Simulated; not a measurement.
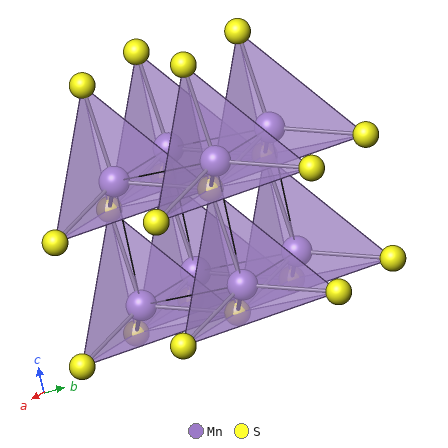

System: MnS, space group F-43m (No. 216). The picture shows the cell.

The given structure:
```yaml
crystal:
  lattice:
    - [0.00000, 2.80000, 2.80000]
    - [2.80000, 0.00000, 2.80000]
    - [2.80000, 2.80000, 0.00000]
  atoms:
    - { symbol: Mn, position: [0.00000, 0.00000, 0.00000] }
    - { symbol: S, position: [0.75000, 0.75000, 0.75000] }
```

Input of one of the runs behind the figure:
```
crystal:
  lattice:
    - [0.0, 2.8, 2.8]
    - [2.8, 0.0, 2.8]
    - [5.6, 5.6, 0.0]
  atoms:
    - { symbol: Mn, position: [0.0, 0.0, 0.0], spin: 5.0 }
    - { symbol: S, position: [0.75, 0.75, 0.375] }
    - { symbol: Mn, position: [0.0, 0.0, 0.5], spin: -5.0 }
    - { symbol: S, position: [0.75, 0.75, 0.875] }
basis:
  ecutwfc: 420
  ecutrho_ratio: 4
kpoints:
  mp_grid: { grid: [10, 10, 5] }
hamiltonian:
  xc: pbesol
scf:
  occupations: { method: gaussian, width: 0.05 }
output:
  forces: true
  stress: true
  eigenvalues: true
  populations: true
  write_density: true
  write_potential: true
  elf: true
  volumetric_format: npy
magnetization:
  spin_polarized: true
```

Command:
```bash
dft run input.yaml --threads 4 --pin off --max-ram 9216MiB --backend cpu --events-out ev --progress --plain --runs-dir out
```

Computed with an electronic-structure code: plane-wave density functional theory, PAW datasets, Gaussian smearing 0.05 eV: magnetic starts at the geometry given; energies counted from the first row's state on a like mesh; signs (u up, d down) over the magnetic atoms in order; propagation vectors in reciprocal vectors of the given cell. Level: PBEsol, collinear spin.

PAW set soft_2; wave cutoff 420 eV; k mesh of first row 10×10×10.

Key: 1 = ferromagnetic (signs u); 2 = no spin polarisation; 3 = antiferromagnetic, doubled cell, propagation vector 0, 0, 1/2 (signs ud); 4 = antiferromagnetic, doubled cell, propagation vector 0, 1/2, 1/2 (signs ud); 5 = small parallel starting moments (signs u).

What does the calculation give for the energy relative to the first start of each magnetic start?

Among these starts the lowest is no. 4, at −149 meV/atom; the next, no. 3, is 33 meV/atom higher. In rising order: no. 4 (−149), no. 3 (−116), no. 1 (0), no. 5 (0), no. 2 (767), in meV/atom. The largest moment, in μB, is 4.144 for no. 1, 0.000 for no. 2, 3.997 for no. 3, 3.953 for no. 4 and 4.144 for no. 5. The pressure, in GPa, is −1.96 for no. 1, −24.40 for no. 2, −5.23 for no. 3, −6.21 for no. 4 and −1.96 for no. 5. The gap on the k mesh, in eV, is 0.000 for no. 1, 0.000 for no. 2, 0.743 for no. 3, 1.301 for no. 4 and 0.000 for no. 5.

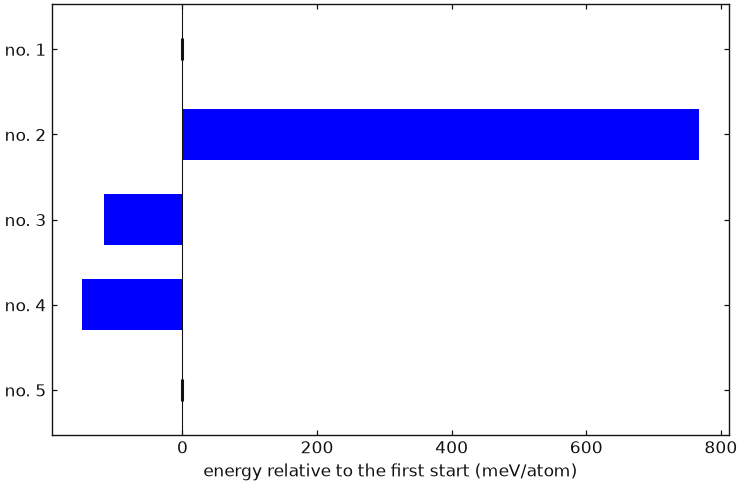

Timing: 5 of the runs behind this (PBEsol single point; inputs of 2 to 4 atoms) took 0.88 to 6.7 s of wall time each (median 2.8 s), on 4 threads of Arm Neoverse V2. The hosts were shared, and the program was a development build.
